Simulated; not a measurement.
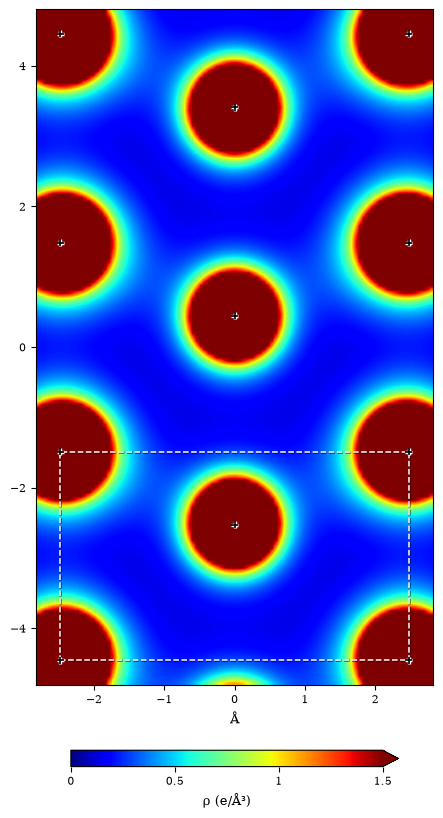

The valence charge density (pseudo) on a plane through atoms (crosses mark nuclei in the plane).

All numbers below come from Kohn-Sham DFT of a periodic cell, HSE06 form with a typed share of exact exchange, built-in PAW.

Candidates:
A. P, a = 2.42 Å, b = 2.44 Å, c = 4.85 Å, α = 90.00°, β = 90.24°, γ = 90.00°. Space group P2/m; a cell that goes back to a database of computed crystals (as listed there, or changed since), not necessarily the ambient phase; computed pressure about −2 GPa in this cell.
B. GaAs, a = 4.96 Å, b = 5.26 Å, c = 2.97 Å, α = 90.00°, β = 90.00°, γ = 90.00°. Space group Imm2; a cell that goes back to a database of computed crystals (as listed there, or changed since), not necessarily the ambient phase.
C. Ge, a = 5.26 Å, b = 5.77 Å, c = 10.23 Å, α = 90.00°, β = 90.00°, γ = 90.00°. Space group Fmmm; a cell that goes back to a database of computed crystals (as listed there, or changed since), not necessarily the ambient phase; computed pressure about −5 GPa in this cell.

**Which candidate gave the map?**

Candidate B: GaAs on the (010) plane of the conventional cell, which holds As and Ga. Ga–As (2.69 Å): ρ at the midpoint is about 0.32 e/Å³.

Run times: 3 timed runs behind this (inputs of 2 to 4 atoms) needed 15 to 83 s of wall time each, on 2 threads of Intel Xeon at 2.7 GHz. Launch command: `dft run input.yaml --threads 2 --pin off --max-ram 5632MiB --backend cpu --events-out ev --progress --plain --runs-dir out`. The hosts were shared, so the times are rough. The program was a development build.
